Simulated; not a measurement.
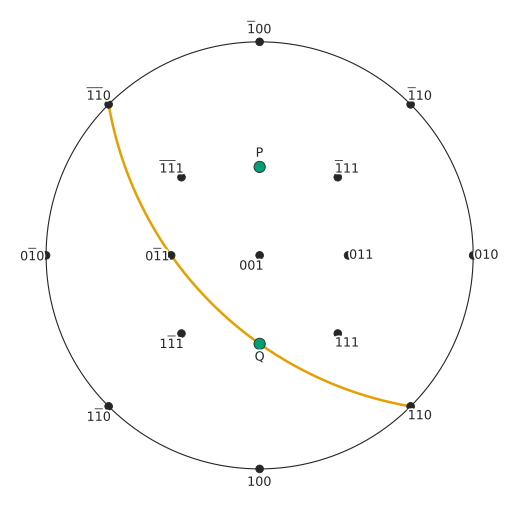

Stereographic projection of plane normals (upper hemisphere) centred on (0 0 1). Crystal: SiGe, the input geometry of an electronic-structure calculation (not necessarily at equilibrium). Symmetry computed with spglib at a tolerance of 0.002 Å; standard conventional cell.

a = 5.543 Å, b = 5.543 Å, c = 5.543 Å, α = 90.00°, β = 90.00°, γ = 90.00°.

Index the poles marked P, Q.

Answer. P is (−1 0 1), 45.0° from the centre; Q is (1 0 1), 45.0° from the centre.

Which zone does the coloured great circle trace?

Answer. The zone [1 −1 −1]: its poles satisfy h − k − l = 0.

What is the angle between the normals of (1 1 1) and (0 0 1), and what are their d_hkl = 1/|g|?

Answer. 54.7°; d = 3.200 Å and 5.543 Å.

Time and hardware: the PBEsol single point behind this (16 atoms in its input) took 1.9 s of wall time on 4 threads of Intel Xeon 6975P-C (Granite Rapids). The host was shared with other jobs. The program was a development build.
